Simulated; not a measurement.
## Single-point calculation of W3N4

W3N4 (P4mm, 7 atoms in the cell), computed with DFT PBE, scalar-relativistic, plane waves, PAW, no spin polarisation.

The structure derives from an entry of the Crystallography Open Database. It belongs to a series of runs on one base structure; here: atom 4 (N) moved +0.070 A along Cartesian [0 0 1]. Figures and captions count atoms from 1; the log counts them from 0 in places.

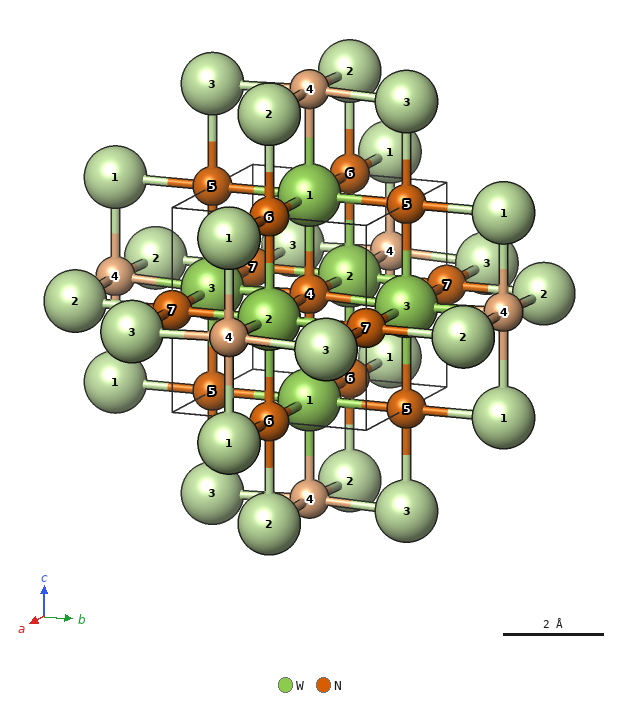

The input geometry (ball-and-stick view of the cell of the calculation, seen slightly off an axis; neighbours outside the cell are drawn fainter; atoms are numbered from 1 in the order of the input). An atom can appear more than once, as a periodic image.

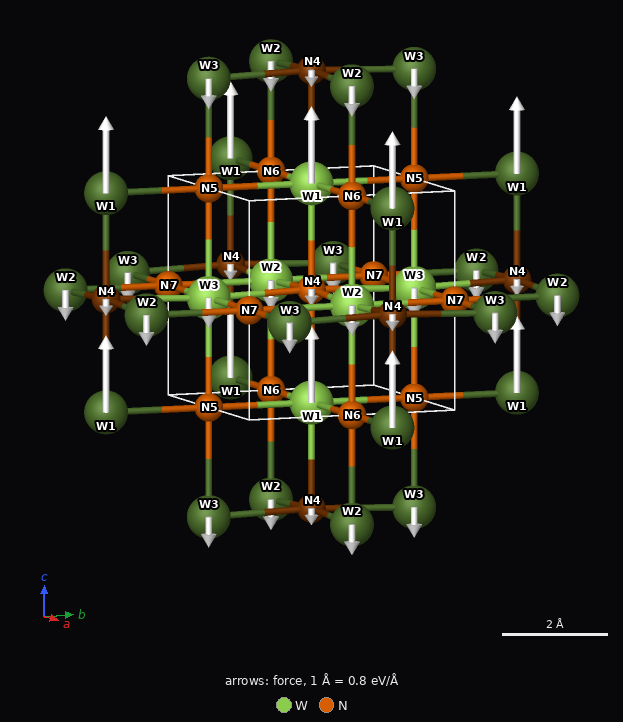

Forces on the atoms as white arrows (ball-and-stick view of the cell of the calculation, seen slightly off an axis; neighbours outside the cell are drawn fainter; atoms are numbered from 1 in the order of the input); the smallest are left out. The largest act on W1 (1.19 eV/Å); W2, W3 (0.47 eV/Å). The geometry is not a stationary point of this energy.

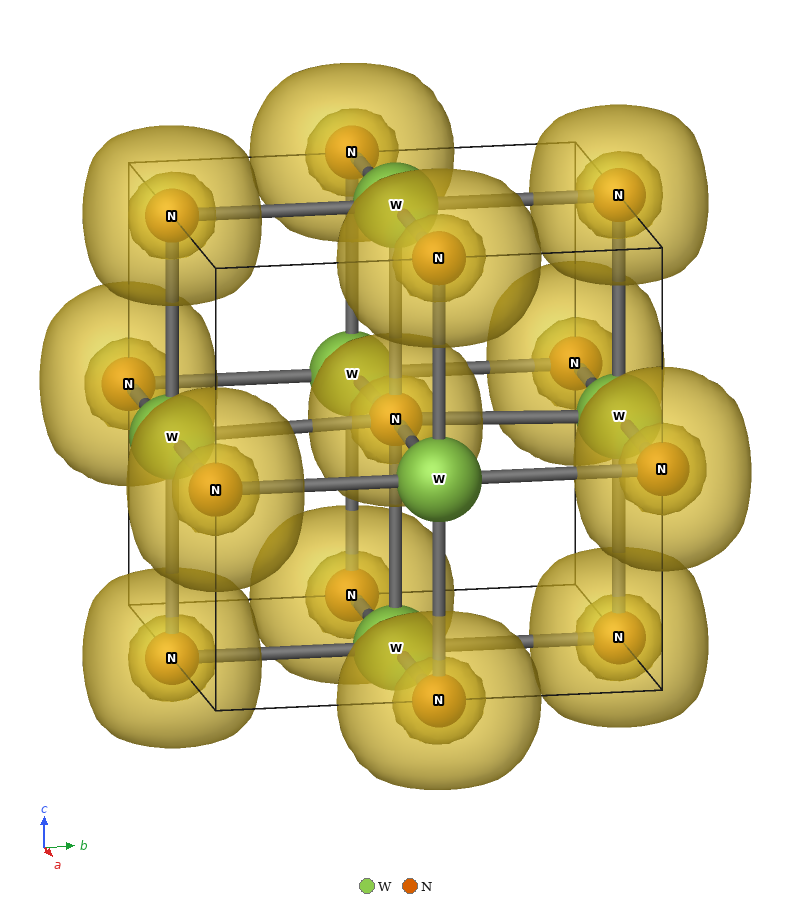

Isosurface of the electron localisation function at 0.65 (yellow), seen slightly off an axis. Core shells and regions of very low density are left out. Sticks mark near contacts. The outline is the cell set on symmetry axes. Profiles from the grid: W–N (2.04 Å): the ELF is about 0.20 at the midpoint; no shared pair; the contact is polar. W–N (2.11 Å): the ELF is about 0.20 at the midpoint; a polar contact without a shared pair, in a metal. The plotted fields are those of the smooth pseudo-waves, so they aren't physical inside the PAW spheres.

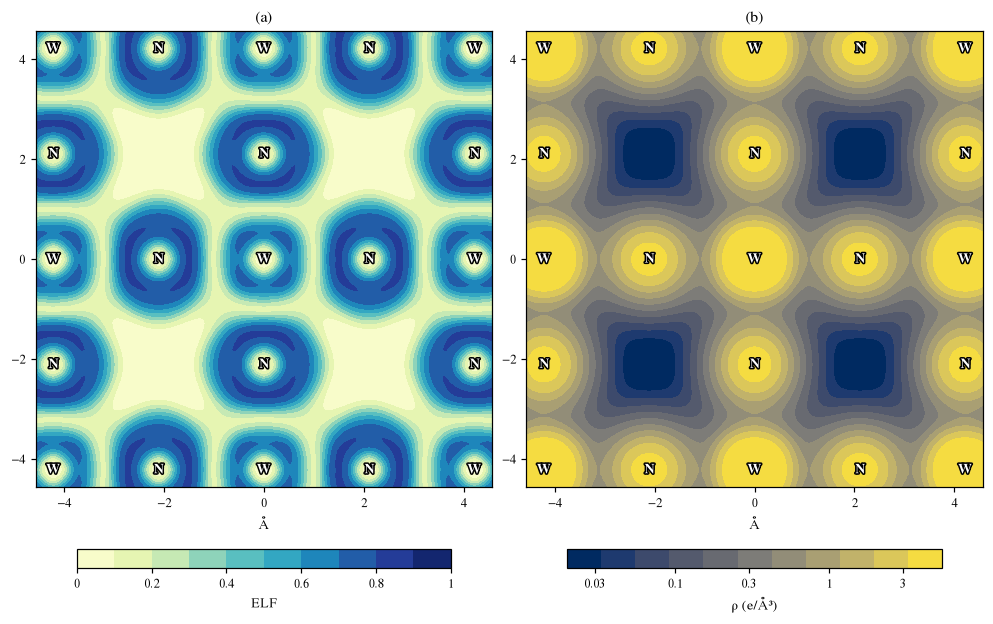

(a) electron localisation function; (b) valence pseudo-density on the (100) plane of the conventional cell. The section cuts through W and N sites. W–N (2.11 Å): the density is about 0.7 e/Å³ at the midpoint; the ELF is about 0.20 at the midpoint; no shared pair; the contact is polar. Away from the nuclei the density in this plane falls to 0.02 e/Å³ at its lowest. The strong features right at W lie inside the PAW spheres (semicore, d or f shells) and say nothing about bonding.

The input that produced these results follows, with the program's output.

## Input
```yaml
crystal:
  lattice:
    - [4.2161367386, 0.0, 0.0]
    - [0.0, 4.2161367386, 0.0]
    - [0.0, 0.0, 4.2161367386]
  atoms:
    - { symbol: W, position: [0.5, 0.5, 0.0] }
    - { symbol: W, position: [0.0, 0.5, 0.5] }
    - { symbol: W, position: [0.5, 0.0, 0.5] }
    - { symbol: "N", position: [0.5, 0.5, 0.5166028771] }
    - { symbol: "N", position: [0.5, 0.0, 0.0] }
    - { symbol: "N", position: [0.0, 0.5, 0.0] }
    - { symbol: "N", position: [0.0, 0.0, 0.5] }
basis:
  ecutwfc: 420
kpoints:
  mp_grid: { grid: [10, 10, 10] }
hamiltonian:
  xc: pbe
scf:
  occupations: { method: gaussian, width: 0.15 }
output:
  forces: true
  stress: true
  eigenvalues: true
  write_density: true
  write_potential: true
  elf: true
  volumetric_format: npy
```

Command:
```bash
dft run input.yaml --threads 2 --pin off --max-ram 5120MiB --backend cpu --events-out ev --progress --plain --runs-dir out
```

## The program's output
```
Engine: dft, x86_64-unknown-linux-gnu
Pseudopotentials: kind: paw
Pseudopotential: W, paw, valence charge 14, recommended cutoff 420 eV (normal), W.paw
Pseudopotential: N, paw, valence charge 5, recommended cutoff 420 eV (normal), N.paw
Functional definition: PBE
  parameter kappa = 0.804
  parameter beta = 0.06672455060314922
  exchange = pbe_x(kappa = kappa, mu = beta*pi^2/3)
  correlation = pbe_c(beta = beta)
Crystal: 7 atoms, lattice volume = 74.945 Å³
Basis set: ecut = 420 eV, 1419 PW (Γ), exchange–correlation on 60×60×60 points (8 copies of the dense FFT grid, shifted against one another)
Bands: 38, of which v1, the nominal top of the filled ones, is band 31 counted from 1 (30 counted from 0)
Symmetry: 8 space group operations
Space group: P4mm (ITA 99), of the structure as read, at distance tolerance 4.2e-5 Å
k-points: 126 of 1000 (time reversal used)
Non-local potential: W, projectors of the file, l = 0: 3, l = 1: 2, l = 2: 2, l = 3: 1
Non-local potential: N, projectors of the file, l = 0: 2, l = 1: 2, l = 2: 1
PAW form: soft (Blöchl's): semilocal exchange-correlation on the pseudo side does not see the compensation charge
PAW one-centre angular grid: W, 590 points (default); XC on 64 Gauss nodes
PAW one-centre angular grid: N, 110 points (default); XC on 64 Gauss nodes
Initial density: superposition of atomic densities (neutral atoms: chi_scale 0, normalization atom), corrected by the library's trained network
Initial wavefunctions: pseudopotential atomic-orbital guess
Functional: x = pbe(κ = 0.804, μ = 0.2195149727645171), c = pbe(β = 0.06672455060314922)
SCF iter   1: F=—  HF=-32690.840856 eV  |F-HF|=—  |Δ(HF+E_count)|=         —  Δρ=6.88e-3  dr2=2.75e-2  ethr=1.77e-3  ⟨swp⟩=6.3  Hψ=19776  notcnv=0
preconditioner: auto → LDOS  [metal: Δε(μ)=0.004 eV  Ē_g=9.160 eV  σ=0.150 eV  W_gap=0.02  n_scr=26 (ndim 8)  ℏωp=26.4 eV  f_vac=0.018  D(μ)=2.74/eV (n_scr^D=18)  β→1.0]
SCF iter   2: F=—  HF=-32690.836202 eV  |F-HF|=—  |Δ(HF+E_count)|=   4.65e-3  Δρ=2.49e-3  dr2=2.68e-3  ethr=4.43e-5  ⟨swp⟩=2.5  Hψ=9965  notcnv=0  defer=2
SCF iter   3: F=—  HF=-32690.835187 eV  |F-HF|=—  |Δ(HF+E_count)|=   1.02e-3  Δρ=5.69e-4  dr2=2.36e-4  ethr=4.33e-6  ⟨swp⟩=2.0  Hψ=8605  notcnv=0  defer=2
SCF iter   4: F=—  HF=-32690.835143 eV  |F-HF|=—  |Δ(HF+E_count)|=   4.40e-5  Δρ=2.24e-4  dr2=4.30e-5  ethr=3.81e-7  ⟨swp⟩=2.0  Hψ=7239  notcnv=0  defer=2
SCF iter   5: F=—  HF=-32690.835657 eV  |F-HF|=—  |Δ(HF+E_count)|=   5.14e-4  Δρ=4.47e-5  dr2=1.38e-6  ethr=6.93e-8  ⟨swp⟩=2.0  Hψ=6792  notcnv=0  defer=2
SCF iter   6: F=-32690.835657 eV  HF=-32690.835657 eV  |F-HF|=1.06e-8  |Δ(HF+E_count)|=   8.03e-8  Δρ=9.02e-6  dr2=4.47e-8  ethr=1.61e-10  ⟨swp⟩=13.8  Hψ=40832  notcnv=0
SCF 1 converged in 6 iterations: F = -32690.835657 eV  dr2 = 4.47e-8
  greatest PAW one-centre occupation: 1.000 electrons in one spin orbital (limit 2), on the W atom at site 0 (counted from 0), in its partial waves of l = 0
SCF converged after 6 iterations
Free energy (F): -32690.835657 eV
Harris-Foulkes:  -32690.835657 eV  (|F-HF|=1.06e-8)
Internal energy: -32690.804213 eV  (E = F + TS)
E sigma→0 (E₀):  -32690.819935 eV
Entropy (-TS):   -0.031444 eV (-4.492 meV/atom)
Fermi energy:    18.798862 eV
--- Per-component energies (eV) ---
  E_band       = -296.477260
  E_kinetic    = 1877.883223
  E_local      = -2977.748812  (includes V_loc(G=0)·N_el)
  E_nonlocal   = 181.409218
  E_hartree    = 1047.236235
  E_xc         = -1041.163301
  E_vxc        = -1022.086751  (∫ρ·V_xc dr)
  E_paw        = -26195.631422  (= ΣΔE_a)
  E_vpaw       = -450.406231  (= ΣTr[D̂ρ^β])
  E_aug_tail   = 0.000309  (compensation charges beyond the density's cutoff)
  E_ewald      = -5582.789663
  E_smearing   = -0.031444  (= −TS)
  E_closure    = 0.000000  (closes the sum)
  Σ components = -32690.835657   (vs F -32690.835657, Δ=0.00e0)
--- Forces (eV/Å), atoms counted from 1 ---
  atom   1  W      0.00000000     0.00000000     1.18921223
  atom   2  W      0.00000000     0.00000000    -0.47487490
  atom   3  W      0.00000000     0.00000000    -0.47487490
  atom   4  N     -0.00000000     0.00000000    -0.26280669
  atom   5  N     -0.00000000     0.00000000    -0.00148311
  atom   6  N     -0.00000000     0.00000000    -0.00148311
  atom   7  N      0.00000000     0.00000000     0.02630007
  max |Σ_I F_I| component: 1.04e-5 eV/Å
--- Stress (GPa, compression-positive) ---
       -0.443958       0.000000       0.000000
        0.000000      -0.443958       0.000000
        0.000000       0.000000       1.201083
  P = ⅓ Tr σ = 0.1044 GPa (1.044 kbar)
--- Band table (eV; the first three rows and the last of 126) ---
  k-point 0: bands = ["-56.8940", "-56.8319", "-56.8260", "-21.5255", "-21.5159", "-21.5159", "-21.0367", "-21.0367", "-21.0243", "-20.9286", "-20.9286", "-20.9257", "-0.5648", "1.7118", "2.7370", "2.7426", "12.2713", "12.2713", "12.3441", "13.4669", "13.4944", "13.4944", "14.6564", "14.7493", "14.7493", "15.4503", "15.4503", "15.4545", "16.7955", "16.8031", "16.8031", "18.0273", "18.0329", "18.0329", "18.5448", "18.6024", "20.1991", "21.4313"]
  k-point 1: bands = ["-56.8926", "-56.8334", "-56.8260", "-21.5156", "-21.5092", "-21.5092", "-21.0389", "-21.0389", "-21.0259", "-20.9405", "-20.9334", "-20.9334", "-0.4908", "1.7712", "2.7398", "2.8164", "12.0670", "12.2197", "12.2197", "13.3201", "13.3201", "13.4963", "14.1739", "14.9575", "14.9630", "14.9630", "15.5578", "15.5578", "16.4694", "16.5002", "16.5002", "17.9533", "18.4293", "18.4293", "18.5865", "19.2793", "20.4726", "21.3685"]
  k-point 2: bands = ["-56.8884", "-56.8376", "-56.8260", "-21.4908", "-21.4908", "-21.4870", "-21.0463", "-21.0463", "-21.0299", "-20.9818", "-20.9454", "-20.9454", "-0.2878", "1.9321", "2.7475", "3.0201", "11.3772", "12.0883", "12.0883", "13.0412", "13.0412", "13.1405", "13.5769", "13.9072", "15.1274", "15.1274", "15.9889", "15.9889", "16.0796", "16.1409", "16.1409", "17.7591", "18.6613", "19.1502", "19.1502", "20.3142", "20.8786", "21.1515"]
  k-point 125: bands = ["-56.8567", "-56.8474", "-56.8474", "-21.9003", "-21.3525", "-21.3481", "-21.3481", "-21.0739", "-21.0625", "-20.8246", "-20.8198", "-20.8198", "2.1387", "4.2268", "4.2351", "4.2351", "8.1678", "8.1678", "8.1974", "10.4744", "11.1920", "11.1920", "11.1949", "11.3174", "11.3342", "11.3342", "16.0856", "16.0901", "19.8894", "19.8894", "19.8992", "20.3961", "20.4243", "20.4243", "21.3541", "21.3580", "21.6559", "24.1924"]
```

## Results in brief

```csv
quantity,value
outcome,converged
space group (tolerance 0.01 Å),P4mm (99)
electrons treated,62
free energy,−32690.8357 eV
Fermi energy,18.799 eV
gap on the k-point mesh,none (metallic)
pressure,0.10 GPa
largest force (length of the vector),1.189 eV/Å
hardware,"2 threads of Intel Xeon (Granite Rapids), 32 GiB of memory available, shared host"
wall time,9.6 s (CPU time 19 s)
peak memory,0.56 GiB
```

## Notes

Spin–orbit coupling is left out, which matters for W.
